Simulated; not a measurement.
HfTe$_{2}$: geometry relaxation (part 1 of 2)

HfTe$_{2}$ (P-3m1, 3 atoms in the cell), computed with DFT LDA, scalar-relativistic, plane waves, PAW, PAW set soft_1, no spin polarisation.

The structure derives from a Materials Project entry. Figures and captions count atoms from 1; the log counts them from 0 in places.

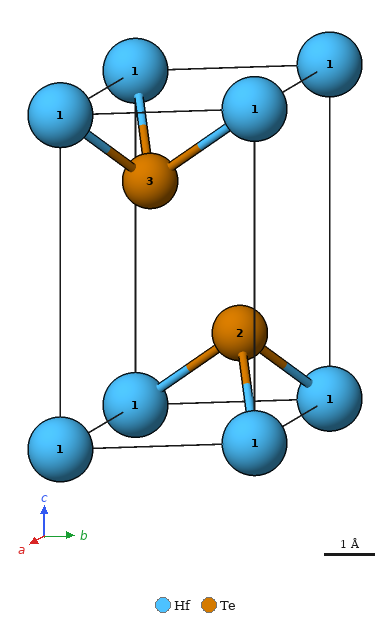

*The starting structure (ball-and-stick view of the cell of the calculation, seen slightly off an axis; atoms are numbered from 1 in the order of the input). An atom can appear more than once, as a periodic image.*

Near neighbours in the periodic cell (some may lie outside the picture): Hf has 6 Te at 2.89 Å; Te has 3 Hf at 2.89 Å.

The input
```yaml
crystal:
  lattice:
    - [3.9924001523, 0.0, 0.0]
    - [-1.9962000762, 3.457519954, 0.0]
    - [0.0, 0.0, 7.03236271]
  atoms:
    - { symbol: Hf, position: [0.0, 0.0, 0.0] }
    - { symbol: Te, position: [0.33333333, 0.66666667, 0.24730065] }
    - { symbol: Te, position: [0.66666667, 0.33333333, 0.75269935] }
basis:
  ecutwfc: 420
kpoints:
  mp_grid: { grid: [12, 12, 6] }
hamiltonian:
  xc: lda
  pseudopotentials: { kind: paw, paw: { folder: soft_1 } }
scf:
  occupations: { method: gaussian, width: 0.1 }
output:
  forces: true
  stress: true
  eigenvalues: true
  write_density: true
  write_potential: true
  elf: true
  volumetric_format: npy
relax:
  adjacent_minimum: "off"
  f_tol: 0.005
  max_steps: 80
  cell: { stress_tol: 0.05 }
```

Command:
```bash
dft run input.yaml --threads 2 --pin off --max-ram 4096MiB --backend cpu --events-out ev --progress --plain --runs-dir out
```

The program's output
```
Warning: [file] the record states the generating functional pbe (its physics header spells it `PBE`), which answers neither for hamiltonian.xc's functional nor for the lda family's — results may be inconsistent (PPs are generated against a specific XC)
Warning: [file] the record states the generating functional pbe (its physics header spells it `PBE`), which answers neither for hamiltonian.xc's functional nor for the lda family's — results may be inconsistent (PPs are generated against a specific XC)
Engine: dft, aarch64-unknown-linux-gnu
Pseudopotentials: kind: paw
Pseudopotential: Hf, paw, valence charge 26, recommended cutoff 420 eV (normal), [file]
Pseudopotential: Te, paw, valence charge 16, recommended cutoff 420 eV (normal), [file]
Functional definition: SPW92
  exchange = slater_x
  correlation = pw_c
Crystal: 3 atoms, lattice volume = 97.073 Å³
Basis set: ecut = 420 eV, 1943 PW (Γ)
Bands: 35, of which v1, the nominal top of the filled ones, is band 29 counted from 1 (28 counted from 0)
Symmetry: 12 space group operations
Space group: P-3m1 (ITA 164), of the structure as read, at distance tolerance 4.6e-5 Å
k-points: 100 of 864
Non-local potential: Hf, projectors of the file, l = 0: 3, l = 1: 2, l = 2: 2, l = 3: 3
Non-local potential: Te, projectors of the file, l = 0: 2, l = 1: 2, l = 2: 2, l = 3: 1
PAW form: soft (Blöchl's): semilocal exchange-correlation on the pseudo side does not see the compensation charge
PAW frozen core: Hf, regenerated for the run's functional, and the local potential with it (the file was generated under x = pbe(κ = 0.804, μ = 0.2195149727645171), c = pbe(β = 0.06672455060314922))
PAW frozen core: Te, regenerated for the run's functional, and the local potential with it (the file was generated under x = pbe(κ = 0.804, μ = 0.2195149727645171), c = pbe(β = 0.06672455060314922))
PAW one-centre angular grid: Hf, 590 points (default); XC on 64 Gauss nodes
PAW one-centre angular grid: Te, 590 points (default); XC on 64 Gauss nodes
Initial density: superposition of atomic densities (chi_scale 0.1, normalization cell, long waves kept (reshape's long-wave potential 0.12 eV rms))
Initial wavefunctions: pseudopotential atomic-orbital guess
Functional: x = slater, c = lda
SCF iter   1: F=—  HF=-29138.818534 eV  |F-HF|=—  |Δ(HF+E_count)|=         —  Δρ=9.13e-2  dr2=3.57e1  ethr=3.10e-3  ⟨swp⟩=6.1  Hψ=13615  notcnv=0
preconditioner: auto → LDOS  [metal: Δε(μ)=0.017 eV  Ē_g=12.797 eV  σ=0.100 eV  W_gap=0.09  n_scr=22 (ndim 8)  ℏωp=20.6 eV  f_vac=0.075  D(μ)=3.08/eV (n_scr^D=22)  β→1.0]
SCF iter   2: F=—  HF=-29134.921004 eV  |F-HF|=—  |Δ(HF+E_count)|=    3.90e0  Δρ=4.22e-2  dr2=1.94e0  ethr=3.10e-3  ⟨swp⟩=4.6  Hψ=8708  notcnv=0  defer=110
preconditioner: auto → Kerker (q_TF=auto, 2.504 Å⁻¹)  [metal: Δε(μ)=0.053 eV  Ē_g=10.721 eV  σ=0.100 eV  W_gap=0.28  n_scr=22 (ndim 8)  ℏωp=20.6 eV  f_vac=0.092  D(μ)=0.39/eV (n_scr^D=0)  β→0.5]
SCF iter   3: F=—  HF=-29134.395842 eV  |F-HF|=—  |Δ(HF+E_count)|=   5.25e-1  Δρ=1.19e-2  dr2=1.69e-1  ethr=3.10e-3  ⟨swp⟩=3.1  Hψ=7378  notcnv=0  defer=110
SCF iter   4: F=—  HF=-29134.360552 eV  |F-HF|=—  |Δ(HF+E_count)|=   3.53e-2  Δρ=7.17e-3  dr2=7.46e-2  ethr=2.92e-4  ⟨swp⟩=2.0  Hψ=6839  notcnv=0  defer=114
SCF iter   5: F=—  HF=-29134.338408 eV  |F-HF|=—  |Δ(HF+E_count)|=   2.21e-2  Δρ=2.42e-3  dr2=3.21e-2  ethr=1.29e-4  ⟨swp⟩=2.3  Hψ=5543  notcnv=0  defer=114
SCF iter   6: F=—  HF=-29134.331694 eV  |F-HF|=—  |Δ(HF+E_count)|=   6.71e-3  Δρ=1.02e-3  dr2=3.53e-3  ethr=5.54e-5  ⟨swp⟩=2.0  Hψ=4813  notcnv=0  defer=114
SCF iter   7: F=—  HF=-29134.331434 eV  |F-HF|=—  |Δ(HF+E_count)|=   2.60e-4  Δρ=4.03e-4  dr2=2.62e-4  ethr=6.09e-6  ⟨swp⟩=2.0  Hψ=4258  notcnv=0  defer=114
SCF iter   8: F=—  HF=-29134.331435 eV  |F-HF|=—  |Δ(HF+E_count)|=   1.12e-6  Δρ=9.92e-5  dr2=1.21e-5  ethr=4.51e-7  ⟨swp⟩=2.0  Hψ=4877  notcnv=0  defer=114
SCF iter   9: F=—  HF=-29134.331441 eV  |F-HF|=—  |Δ(HF+E_count)|=   6.34e-6  Δρ=4.56e-5  dr2=4.91e-6  ethr=2.09e-8  ⟨swp⟩=2.0  Hψ=6417  notcnv=0  defer=115
SCF iter  10: F=—  HF=-29134.331441 eV  |F-HF|=—  |Δ(HF+E_count)|=   9.63e-8  Δρ=1.92e-5  dr2=1.01e-6  ethr=8.47e-9  ⟨swp⟩=2.0  Hψ=4886  notcnv=0  defer=114
SCF iter  11: F=—  HF=-29134.331441 eV  |F-HF|=—  |Δ(HF+E_count)|=   5.50e-8  Δρ=8.16e-6  dr2=1.63e-7  ethr=1.74e-9  ⟨swp⟩=2.9  Hψ=6426  notcnv=0  defer=114
SCF iter  12: F=-29134.331441 eV  HF=-29134.331441 eV  |F-HF|=9.26e-9  |Δ(HF+E_count)|=   4.46e-8  Δρ=2.49e-6  dr2=1.16e-8  ethr=1.72e-10  ⟨swp⟩=18.1  Hψ=28048  notcnv=0
SCF 1 converged in 12 iterations: F = -29134.331441 eV  dr2 = 1.16e-8
  greatest PAW one-centre occupation: 0.999 electrons in one spin orbital (limit 2), on the Te atom at site 2 (counted from 0), in its partial waves of l = 2
relax step   1: F+E_penalty+E_count = -29134.33144149 eV  Δ(F+E_penalty+E_count) = +0.000e0 eV  max|allowed force component| = 2.166e-1 eV/Å  Δτ_max = 0.0000 Å  P = -3.644 GPa  Ω = 97.073 Å³  (12 SCF iters, dr2 threshold 1.00e-7 eV, accepted)
Crystal: 3 atoms, lattice volume = 85.042 Å³
Basis set: ecut = 420 eV, 1643 PW (Γ)
Initial density: handed on by an earlier stage of this run
Initial wavefunctions: those handed on with the density
iter 1 solved again at ethr=2.84e-3 eV; its pass at ethr=3.10e-3 eV (dr2=1.65e0 eV) is discarded
SCF iter   1: F=—  HF=-29134.708132 eV  |F-HF|=—  |Δ(HF+E_count)|=         —  Δρ=1.89e-2  dr2=1.67e0  ethr=2.84e-3  ⟨swp⟩=1.0  Hψ=17603  notcnv=0
preconditioner: auto → LDOS  [metal: Δε(μ)=0.020 eV  Ē_g=11.760 eV  σ=0.100 eV  W_gap=0.11  n_scr=22 (ndim 8)  ℏωp=22.1 eV  f_vac=0.031  D(μ)=0.66/eV (n_scr^D=2)  β→1.0]
SCF iter   2: F=—  HF=-29135.185119 eV  |F-HF|=—  |Δ(HF+E_count)|=   4.77e-1  Δρ=2.93e-2  dr2=4.38e0  ethr=2.84e-3  ⟨swp⟩=4.1  Hψ=8393  notcnv=0  defer=22  recentre
SCF iter   3: F=—  HF=-29134.453702 eV  |F-HF|=—  |Δ(HF+E_count)|=   7.31e-1  Δρ=1.70e-3  dr2=2.53e-3  ethr=2.84e-3  ⟨swp⟩=3.8  Hψ=6966  notcnv=0  defer=109
SCF iter   4: F=—  HF=-29134.452933 eV  |F-HF|=—  |Δ(HF+E_count)|=   7.68e-4  Δρ=8.03e-4  dr2=4.72e-4  ethr=4.36e-6  ⟨swp⟩=2.3  Hψ=6329  notcnv=0  defer=109
SCF iter   5: F=—  HF=-29134.452907 eV  |F-HF|=—  |Δ(HF+E_count)|=   2.63e-5  Δρ=2.56e-4  dr2=4.53e-5  ethr=8.14e-7  ⟨swp⟩=2.0  Hψ=6278  notcnv=0  defer=109
SCF iter   6: F=—  HF=-29134.452864 eV  |F-HF|=—  |Δ(HF+E_count)|=   4.27e-5  Δρ=5.86e-5  dr2=1.87e-6  ethr=7.82e-8  ⟨swp⟩=2.0  Hψ=6389  notcnv=0  defer=109
SCF iter   7: F=—  HF=-29134.452863 eV  |F-HF|=—  |Δ(HF+E_count)|=   8.02e-7  Δρ=1.97e-5  dr2=3.52e-7  ethr=5.17e-10  ⟨swp⟩=17.3  Hψ=36185  notcnv=0
SCF iter   8: F=-29134.452863 eV  HF=-29134.452863 eV  |F-HF|=9.69e-9  |Δ(HF+E_count)|=   3.97e-8  Δρ=3.81e-6  dr2=1.19e-8  ethr=5.17e-10  ⟨swp⟩=9.4  Hψ=25043  notcnv=0
SCF 2 converged in 8 iterations: F = -29134.452863 eV  dr2 = 1.19e-8
relax step   2: F+E_penalty+E_count = -29134.45286345 eV  Δ(F+E_penalty+E_count) = -1.214e-1 eV  max|allowed force component| = 3.480e-1 eV/Å  Δτ_max = 0.0875 Å  P = +1.314 GPa  Ω = 85.042 Å³  energy of the carried Pulay correction = +3.182e-3 eV  (8 SCF iters, dr2 threshold 3.00e-7 eV, accepted)
Crystal: 3 atoms, lattice volume = 81.907 Å³
Basis set: ecut = 420 eV, 1605 PW (Γ)
iter 1 solved again at ethr=2.67e-4 eV; its pass at ethr=3.10e-3 eV (dr2=1.55e-1 eV) is discarded
SCF iter   1: F=—  HF=-29134.508197 eV  |F-HF|=—  |Δ(HF+E_count)|=         —  Δρ=7.78e-3  dr2=1.57e-1  ethr=2.67e-4  ⟨swp⟩=1.0  Hψ=17464  notcnv=0
preconditioner: auto → LDOS  [metal: Δε(μ)=0.042 eV  Ē_g=11.645 eV  σ=0.100 eV  W_gap=0.24  n_scr=22 (ndim 8)  ℏωp=22.5 eV  f_vac=0.017  D(μ)=0.79/eV (n_scr^D=2)  β→1.0]
SCF iter   2: F=—  HF=-29134.546510 eV  |F-HF|=—  |Δ(HF+E_count)|=   3.83e-2  Δρ=1.02e-2  dr2=3.84e-1  ethr=2.67e-4  ⟨swp⟩=3.4  Hψ=7658  notcnv=0  defer=1  recentre
SCF iter   3: F=—  HF=-29134.479064 eV  |F-HF|=—  |Δ(HF+E_count)|=   6.74e-2  Δρ=1.25e-3  dr2=2.93e-3  ethr=2.67e-4  ⟨swp⟩=3.0  Hψ=7295  notcnv=0  defer=19
SCF iter   4: F=—  HF=-29134.478683 eV  |F-HF|=—  |Δ(HF+E_count)|=   3.81e-4  Δρ=2.49e-4  dr2=6.91e-5  ethr=5.06e-6  ⟨swp⟩=2.1  Hψ=6421  notcnv=0  defer=19
SCF iter   5: F=—  HF=-29134.478668 eV  |F-HF|=—  |Δ(HF+E_count)|=   1.53e-5  Δρ=1.05e-4  dr2=7.65e-6  ethr=1.19e-7  ⟨swp⟩=2.0  Hψ=6343  notcnv=0  defer=19
SCF iter   6: F=-29134.478660 eV  HF=-29134.478660 eV  |F-HF|=3.76e-8  |Δ(HF+E_count)|=   7.62e-6  Δρ=1.81e-5  dr2=1.11e-7  ethr=5.17e-10  ⟨swp⟩=13.0  Hψ=35923  notcnv=0
SCF 3 converged in 6 iterations: F = -29134.478660 eV  dr2 = 1.11e-7
relax step   3: F+E_penalty+E_count = -29134.47866020 eV  Δ(F+E_penalty+E_count) = -2.580e-2 eV  max|allowed force component| = 1.743e-1 eV/Å  Δτ_max = 0.1103 Å  P = -0.012 GPa  Ω = 81.907 Å³  energy of the carried Pulay correction = +4.138e-3 eV  (6 SCF iters, dr2 threshold 3.00e-7 eV, accepted)
Crystal: 3 atoms, lattice volume = 83.496 Å³
Basis set: ecut = 420 eV, 1629 PW (Γ)
iter 1 solved again at ethr=9.44e-5 eV; its pass at ethr=3.10e-3 eV (dr2=5.47e-2 eV) is discarded
SCF iter   1: F=—  HF=-29134.495892 eV  |F-HF|=—  |Δ(HF+E_count)|=         —  Δρ=3.52e-3  dr2=5.55e-2  ethr=9.44e-5  ⟨swp⟩=1.0  Hψ=19095  notcnv=0
preconditioner: auto → LDOS  [metal: Δε(μ)=0.019 eV  Ē_g=11.567 eV  σ=0.100 eV  W_gap=0.11  n_scr=22 (ndim 8)  ℏωp=22.3 eV  f_vac=0.024  D(μ)=0.80/eV (n_scr^D=2)  β→1.0]
SCF iter   2: F=—  HF=-29134.507003 eV  |F-HF|=—  |Δ(HF+E_count)|=   1.11e-2  Δρ=5.18e-3  dr2=1.25e-1  ethr=9.44e-5  ⟨swp⟩=2.9  Hψ=7211  notcnv=0  recentre
SCF iter   3: F=—  HF=-29134.487020 eV  |F-HF|=—  |Δ(HF+E_count)|=   2.00e-2  Δρ=3.90e-4  dr2=2.52e-4  ethr=9.44e-5  ⟨swp⟩=2.8  Hψ=6859  notcnv=0
SCF iter   4: F=—  HF=-29134.486973 eV  |F-HF|=—  |Δ(HF+E_count)|=   4.68e-5  Δρ=1.65e-4  dr2=1.26e-5  ethr=4.34e-7  ⟨swp⟩=2.5  Hψ=6722  notcnv=0
SCF iter   5: F=—  HF=-29134.486966 eV  |F-HF|=—  |Δ(HF+E_count)|=   7.10e-6  Δρ=4.86e-5  dr2=1.21e-6  ethr=2.17e-8  ⟨swp⟩=2.0  Hψ=6385  notcnv=0
SCF iter   6: F=-29134.486966 eV  HF=-29134.486966 eV  |F-HF|=1.63e-7  |Δ(HF+E_count)|=   4.98e-7  Δρ=1.82e-5  dr2=1.80e-7  ethr=5.17e-10  ⟨swp⟩=14.7  Hψ=40386  notcnv=0
SCF 4 converged in 6 iterations: F = -29134.486966 eV  dr2 = 1.80e-7
relax step   4: F+E_penalty+E_count = -29134.48696573 eV  Δ(F+E_penalty+E_count) = -8.306e-3 eV  max|allowed force component| = 4.997e-2 eV/Å  Δτ_max = 0.0253 Å  P = -0.356 GPa  Ω = 83.496 Å³  energy of the carried Pulay correction = +3.646e-3 eV  (6 SCF iters, dr2 threshold 3.00e-7 eV, accepted)
Crystal: 3 atoms, lattice volume = 82.733 Å³
iter 1 solved again at ethr=8.58e-6 eV; its pass at ethr=3.10e-3 eV (dr2=4.98e-3 eV) is discarded
SCF iter   1: F=—  HF=-29134.488743 eV  |F-HF|=—  |Δ(HF+E_count)|=         —  Δρ=1.22e-3  dr2=5.11e-3  ethr=8.58e-6  ⟨swp⟩=2.2  Hψ=18545  notcnv=0
preconditioner: auto → LDOS  [metal: Δε(μ)=0.030 eV  Ē_g=11.617 eV  σ=0.100 eV  W_gap=0.16  n_scr=22 (ndim 8)  ℏωp=22.4 eV  f_vac=0.021  D(μ)=0.81/eV (n_scr^D=2)  β→1.0]
SCF iter   2: F=—  HF=-29134.489733 eV  |F-HF|=—  |Δ(HF+E_count)|=   9.90e-4  Δρ=1.62e-3  dr2=1.11e-2  ethr=8.58e-6  ⟨swp⟩=2.3  Hψ=6358  notcnv=0
SCF iter   3: F=—  HF=-29134.488080 eV  |F-HF|=—  |Δ(HF+E_count)|=   1.65e-3  Δρ=5.41e-4  dr2=1.14e-3  ethr=8.58e-6  ⟨swp⟩=2.0  Hψ=4002  notcnv=0
SCF iter   4: F=—  HF=-29134.487902 eV  |F-HF|=—  |Δ(HF+E_count)|=   1.78e-4  Δρ=9.66e-5  dr2=4.54e-6  ethr=1.97e-6  ⟨swp⟩=2.6  Hψ=6166  notcnv=0
SCF iter   5: F=—  HF=-29134.487888 eV  |F-HF|=—  |Δ(HF+E_count)|=   1.42e-5  Δρ=3.72e-5  dr2=4.36e-7  ethr=7.83e-9  ⟨swp⟩=3.0  Hψ=8433  notcnv=0
SCF iter   6: F=-29134.487888 eV  HF=-29134.487888 eV  |F-HF|=3.17e-8  |Δ(HF+E_count)|=   1.36e-8  Δρ=1.16e-5  dr2=3.43e-8  ethr=5.17e-10  ⟨swp⟩=14.7  Hψ=35202  notcnv=0
SCF 5 converged in 6 iterations: F = -29134.487888 eV  dr2 = 3.43e-8
relax step   5: F+E_penalty+E_count = -29134.48788780 eV  Δ(F+E_penalty+E_count) = -9.221e-4 eV  max|allowed force component| = 9.762e-3 eV/Å  Δτ_max = 0.0079 Å  P = +0.130 GPa  Ω = 82.733 Å³  energy of the carried Pulay correction = +3.880e-3 eV  (6 SCF iters, dr2 threshold 3.00e-7 eV, accepted)
Crystal: 3 atoms, lattice volume = 82.999 Å³
iter 1 solved again at ethr=1.08e-6 eV; its pass at ethr=3.10e-3 eV (dr2=6.27e-4 eV) is discarded
SCF iter   1: F=—  HF=-29134.488075 eV  |F-HF|=—  |Δ(HF+E_count)|=         —  Δρ=4.49e-4  dr2=6.97e-4  ethr=1.08e-6  ⟨swp⟩=2.3  Hψ=16600  notcnv=0
preconditioner: auto → LDOS  [metal: Δε(μ)=0.026 eV  Ē_g=11.600 eV  σ=0.100 eV  W_gap=0.14  n_scr=22 (ndim 8)  ℏωp=22.3 eV  f_vac=0.022  D(μ)=0.79/eV (n_scr^D=2)  β→1.0]
SCF iter   2: F=—  HF=-29134.488234 eV  |F-HF|=—  |Δ(HF+E_count)|=   1.58e-4  Δρ=6.36e-4  dr2=1.66e-3  ethr=1.08e-6  ⟨swp⟩=2.4  Hψ=6367  notcnv=0  recentre
SCF iter   3: F=—  HF=-29134.487957 eV  |F-HF|=—  |Δ(HF+E_count)|=   2.76e-4  Δρ=6.77e-5  dr2=8.65e-6  ethr=1.08e-6  ⟨swp⟩=2.0  Hψ=6297  notcnv=0
SCF iter   4: F=—  HF=-29134.487951 eV  |F-HF|=—  |Δ(HF+E_count)|=   6.18e-6  Δρ=2.86e-5  dr2=3.58e-7  ethr=1.49e-8  ⟨swp⟩=2.9  Hψ=7037  notcnv=0
SCF iter   5: F=-29134.487951 eV  HF=-29134.487951 eV  |F-HF|=1.02e-8  |Δ(HF+E_count)|=   7.07e-8  Δρ=8.65e-6  dr2=2.91e-8  ethr=2.25e-10  ⟨swp⟩=13.4  Hψ=34660  notcnv=0
SCF 6 converged in 5 iterations: F = -29134.487951 eV  dr2 = 2.91e-8
relax step   6: F+E_penalty+E_count = -29134.48795101 eV  Δ(F+E_penalty+E_count) = -6.320e-5 eV  max|allowed force component| = 1.465e-3 eV/Å  Δτ_max = 0.0039 Å  P = +0.002 GPa  Ω = 82.999 Å³  energy of the carried Pulay correction = +3.798e-3 eV  (5 SCF iters, dr2 threshold 1.31e-7 eV, accepted)
Initial wavefunctions: pseudopotential atomic-orbital guess (no wavefunctions were taken with the density)
iter 1 solved again at ethr=5.17e-7 eV; its pass at ethr=3.10e-3 eV (dr2=3.00e-4 eV) is discarded
SCF iter   1: F=—  HF=-29134.485106 eV  |F-HF|=—  |Δ(HF+E_count)|=         —  Δρ=1.58e-4  dr2=3.91e-6  ethr=5.17e-7  ⟨swp⟩=3.1  Hψ=23162  notcnv=0
preconditioner: auto → LDOS  [metal: Δε(μ)=0.027 eV  Ē_g=11.603 eV  σ=0.100 eV  W_gap=0.15  n_scr=22 (ndim 8)  ℏωp=22.3 eV  f_vac=0.022  D(μ)=0.80/eV (n_scr^D=2)  β→1.0]
SCF iter   2: F=—  HF=-29134.485111 eV  |F-HF|=—  |Δ(HF+E_count)|=   5.48e-6  Δρ=9.39e-5  dr2=5.52e-6  ethr=6.74e-9  ⟨swp⟩=3.0  Hψ=7186  notcnv=0
SCF iter   3: F=—  HF=-29134.485103 eV  |F-HF|=—  |Δ(HF+E_count)|=   8.42e-6  Δρ=3.80e-5  dr2=1.43e-6  ethr=6.74e-9  ⟨swp⟩=2.9  Hψ=6891  notcnv=0
SCF iter   4: F=—  HF=-29134.485102 eV  |F-HF|=—  |Δ(HF+E_count)|=   8.37e-7  Δρ=6.53e-6  dr2=7.48e-8  ethr=2.46e-9  ⟨swp⟩=2.0  Hψ=6398  notcnv=0
SCF iter   5: F=—  HF=-29134.485102 eV  |F-HF|=—  |Δ(HF+E_count)|=   2.69e-8  Δρ=1.67e-6  dr2=1.20e-9  ethr=1.29e-10  ⟨swp⟩=2.0  Hψ=6376  notcnv=0
SCF iter   6: F=—  HF=-29134.485102 eV  |F-HF|=—  |Δ(HF+E_count)|=  6.18e-11  Δρ=5.46e-7  dr2=1.46e-10  ethr=2.07e-12  ⟨swp⟩=2.0  Hψ=6304  notcnv=0
SCF iter   7: F=-29134.485102 eV  HF=-29134.485102 eV  |F-HF|=0.00e0  |Δ(HF+E_count)|=    0.00e0  Δρ=1.88e-7  dr2=1.05e-11  ethr=1.00e-12  ⟨swp⟩=6.3  Hψ=17389  notcnv=0
SCF 7 converged in 7 iterations: F = -29134.485102 eV  dr2 = 1.05e-11
relax step   7: F+E_penalty+E_count = -29134.48510218 eV  Δ(F+E_penalty+E_count) = +2.849e-3 eV  max|allowed force component| = 2.230e-3 eV/Å  Δτ_max = 0.0000 Å  P = -0.020 GPa  Ω = 82.999 Å³  stress off target by 3.19e-2 GPa  SCF on the basis re-selected at this cell (its energy is not comparable with the rows above)  (7 SCF iters)
```

Time and hardware: the LDA cell relaxation behind this (3 atoms in its input) took 2.3 min (wall time) on 2 threads of Arm Neoverse N1, with a peak memory of 0.54 GiB. The host was shared, so the time is rough. The program was a development build.
